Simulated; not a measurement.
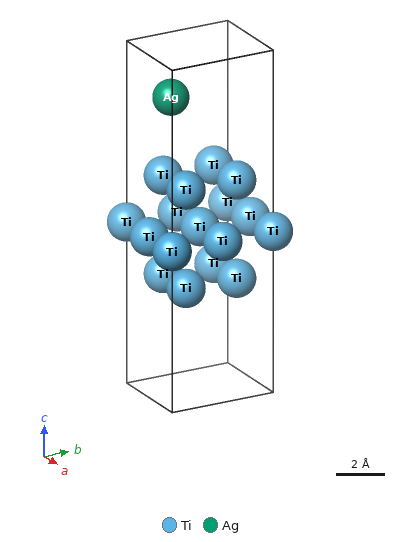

Fig. 1: The structure as given in the input (spheres-only view of the cell of the calculation, with the vacuum cut short, seen slightly off an axis). An atom can appear more than once, as a periodic image.

Single-point calculation of Ti12Ag (part 1 of 4)

System: Ti12Ag (slab, 13 atoms in the cell).
Method: DFT PBEsol, scalar-relativistic, plane waves, PAW, PAW set soft_1, spin-polarised.

The structure derives from an entry of the Crystallography Open Database. Figures and captions count atoms from 1; the log counts them from 0 in places.

Log
```
Warning: [file] the record states the generating functional pbe (its physics header spells it `PBE`), which answers neither for hamiltonian.xc's functional nor for the pbesol family's — results may be inconsistent (PPs are generated against a specific XC)
Warning: [file] the record states the generating functional pbe (its physics header spells it `PBE`), which answers neither for hamiltonian.xc's functional nor for the pbesol family's — results may be inconsistent (PPs are generated against a specific XC)
Engine: dft, aarch64-unknown-linux-gnu
Pseudopotentials: kind: paw
Pseudopotential: Ti, paw, valence charge 12, recommended cutoff 420 eV (normal), [file]
Pseudopotential: Ag, paw, valence charge 19, recommended cutoff 420 eV (normal), [file]
Functional definition: PBEsol
  exchange = pbesol_x
  correlation = pbesol_c
Crystal: 13 atoms, lattice volume = 620.000 Å³
Basis set: ecut = 420 eV, 12143 PW (Γ), exchange–correlation on 80×80×288 points (8 copies of the dense FFT grid, shifted against one another)
Bands: 99, of which v1, the nominal top of the filled ones, is band 82 counted from 1 (81 counted from 0)
Symmetry: 1 space group operations
k-points: 13 of 25 (time reversal used)
Non-local potential: Ti, projectors of the file, l = 0: 3, l = 1: 2, l = 2: 3, l = 3: 1
Non-local potential: Ag, projectors of the file, l = 0: 3, l = 1: 2, l = 2: 2, l = 3: 1
PAW form: soft (Blöchl's): semilocal exchange-correlation on the pseudo side does not see the compensation charge
PAW frozen core: Ti, regenerated for the run's functional, and the local potential with it (the file was generated under x = pbe(κ = 0.804, μ = 0.2195149727645171), c = pbe(β = 0.06672455060314922))
PAW frozen core: Ag, regenerated for the run's functional, and the local potential with it (the file was generated under x = pbe(κ = 0.804, μ = 0.2195149727645171), c = pbe(β = 0.06672455060314922))
PAW one-centre angular grid: Ti, 590 points (default); XC on 64 Gauss nodes
PAW one-centre angular grid: Ag, 590 points (default); XC on 64 Gauss nodes
Initial density: superposition of atomic densities (neutral atoms: chi_scale 0, normalization atom)
Starting moments: Σ|m| = 1 μB on 1 of 13 sites
Initial wavefunctions: pseudopotential atomic-orbital guess
Functional: x = pbesol(κ = 0.804, μ = 0.12345679012345678), c = pbesol(β = 0.046)
```

Run time: the PBEsol single point behind this (13 atoms in its input) needed 26 min of wall time on 2 threads of Arm Neoverse N1, with a peak memory of 3.4 GiB. Command: `dft run input.yaml --threads 2 --pin off --max-ram 6144MiB --backend cpu --events-out ev --progress --plain --runs-dir out`. The host was shared, and the program was a development build.
